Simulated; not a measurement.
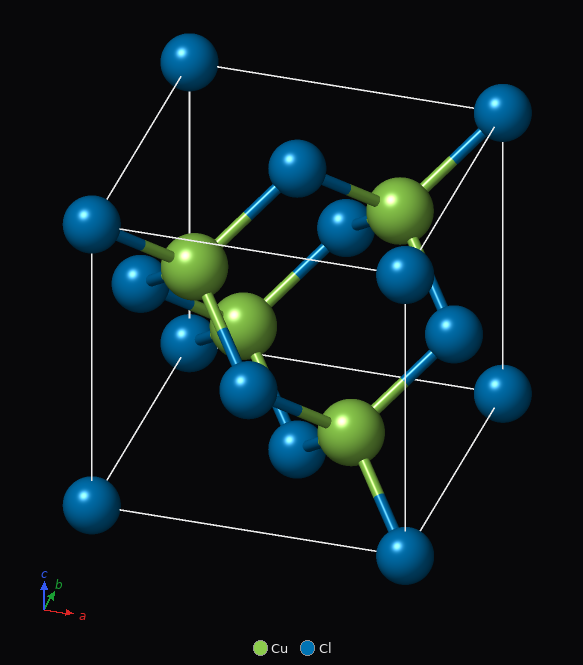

View from a general direction, drawn as a ball-and-stick model. The conventional unit cell is drawn as a box.

The lattice constants are a = 5.476 Å, b = 5.476 Å, c = 5.476 Å, α = 90.00°, β = 90.00°, γ = 90.00°.

Sticks mark Cl–Cu up to 2.99 Å (cut-off distances).

**Read off the composition.**

CuCl. The cell holds 4 Cu, 4 Cl, counting shared atoms by their share.

**What kind of lattice is this?**

Face-centred cubic.

**Which textbook structure type do you recognise?**

Zinc blende (sphalerite type).

**Is the bonded network molecular, chain-like, layered or three-dimensional?**

The bonds build a three-dimensional framework.

Starting structure: a structure listed in the Materials Project. The cell was then strained or its atoms displaced on purpose. A calculation with the program used it as input.

The r2SCAN single point behind this (2 atoms in its input) needed 4.8 s of wall time on 4 threads of Intel Xeon Platinum 8259CL (Skylake/Cascade Lake), with a peak memory of 0.56 GiB. The host was shared, so the time is rough. The program was a development build.
